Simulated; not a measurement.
```xyz
8
Lattice="11.7758 0.0000 0.0906 0.0000 4.2691 0.0000 -1.5460 0.0000 5.0781" Properties=species:S:1:pos:R:3 pbc="T T T"
In    4.4854    2.1858    0.3058
In   10.3733    0.0513    0.3511
In   -0.1435    0.0513    4.8176
In    5.7444    2.1858    4.8630
Se    0.8839    2.0600    3.5455
Se    6.7718    4.1946    3.5908
Se    3.4580    4.1946    1.5780
Se    9.3459    2.0600    1.6233
```

Space group C2; a point of a scan over the structure, not its minimum; changed on purpose from its base cell (mode 9 frozen in at -0.072 Å, strain +e along z and -e/2 along x and y -0.0700); not relaxed (largest force 0.7 eV/Å); PAW files of the earlier set (soft_1).

Computed with DFT PBE, scalar-relativistic, plane waves, PAW.

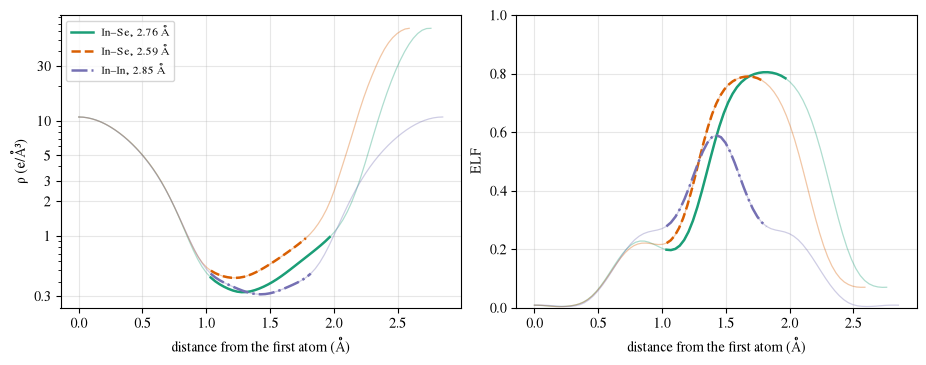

InSe. Valence pseudo-density and ELF along straight lines between neighbouring atoms. Thin, pale parts lie inside the atomic spheres.

In a PAW calculation such maps are meaningful between the atoms, not at the nuclei.

**Compare the contacts.**

In–Se (2.76 Å): the density is about 0.34 e/Å³ at the midpoint; the ELF is about 0.50 at the midpoint.
In–Se (2.59 Å): ρ at the midpoint is about 0.44 e/Å³; the ELF is about 0.50 at the midpoint.
In–In (2.85 Å): ρ at the midpoint is about 0.31 e/Å³; the ELF reaches about 0.60 near the midpoint.

The PBE single point behind this (4 atoms in its input) took 57 s (wall time) on 2 threads of Arm Neoverse N1, with a peak memory of 0.62 GiB. Launch command: `dft run input.yaml --threads 2 --pin off --max-ram 4096MiB --backend cpu --events-out ev --progress --plain --runs-dir out`. The host was shared, and the program was a development build.
